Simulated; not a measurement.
System: TiO₂, space group Pbcn (No. 60).

Starting cell:
```yaml
crystal:
  lattice:
    - [4.55637, 0.00000, 0.00000]
    - [0.00000, 5.50918, 0.00000]
    - [0.00000, 0.00000, 4.94716]
  atoms:
    - { symbol: Ti, position: [0.50000, 0.66859, 0.75000] }
    - { symbol: Ti, position: [0.00000, 0.83141, 0.25000] }
    - { symbol: Ti, position: [0.50000, 0.33141, 0.25000] }
    - { symbol: Ti, position: [0.00000, 0.16859, 0.75000] }
    - { symbol: O, position: [0.72759, 0.61637, 0.08095] }
    - { symbol: O, position: [0.22759, 0.88363, 0.91905] }
    - { symbol: O, position: [0.77241, 0.88363, 0.58095] }
    - { symbol: O, position: [0.27241, 0.61637, 0.41905] }
    - { symbol: O, position: [0.72759, 0.38363, 0.58095] }
    - { symbol: O, position: [0.22759, 0.11637, 0.41905] }
    - { symbol: O, position: [0.77241, 0.11637, 0.08095] }
    - { symbol: O, position: [0.27241, 0.38363, 0.91905] }
```

How it was computed, with an electronic-structure code: energy, stress and cell of a relaxed crystal along a series of strains, atoms and what the cell freedom names relaxed within the symmetry; stress is positive in compression; plane waves with PAW datasets, Γ-centred k mesh; energies extrapolated to zero smearing. Level: r2SCAN+U, no spin polarisation. Hubbard U_eff: Ti d 4 eV.

wave cutoff 500 eV; k mesh 6×4×6; occupations Gaussian; smearing width 0.02 eV; strain kind isotropic; cell freedom cell held, all vectors scaled.

Predict the energy change and stress zz against strain. The strain takes the values −2, −1, 0, 1, 2 %.

The energy rises on both sides of the starting structure, which is therefore the lowest of these points. The energy change is 28.52 meV/atom at strain −2 % and 25.66 meV/atom at 2 %; the lowest computed point is at strain 0 % (0.00 meV/atom), and no other minimum shows among the points. The stress zz falls from 16.04 GPa at strain −2 % to −12.91 GPa at 2 %, and changes sign near 0 %.

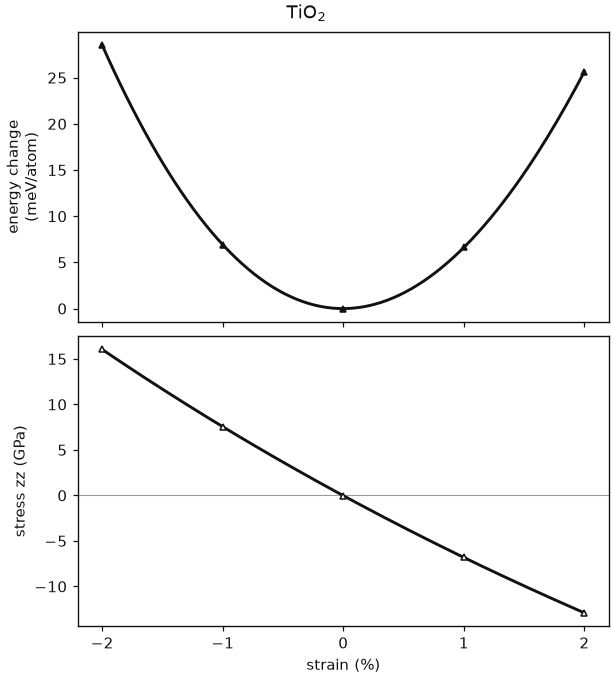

Wall time of the runs with 12 atoms in the input: r2SCAN+U single point, 28 s; r2SCAN+U relaxation (4 runs), 81 s to 1.7 min each. They ran on 2 threads of AMD EPYC 7R43 (Zen 3). Launch command: `dft run input.yaml --threads 2 --pin off --max-ram 5120MiB --backend cpu --events-out ev --progress --plain --runs-dir out`. The times give a sense of scale, and aren't a controlled comparison. The hosts were shared with other jobs. The program was a development build.
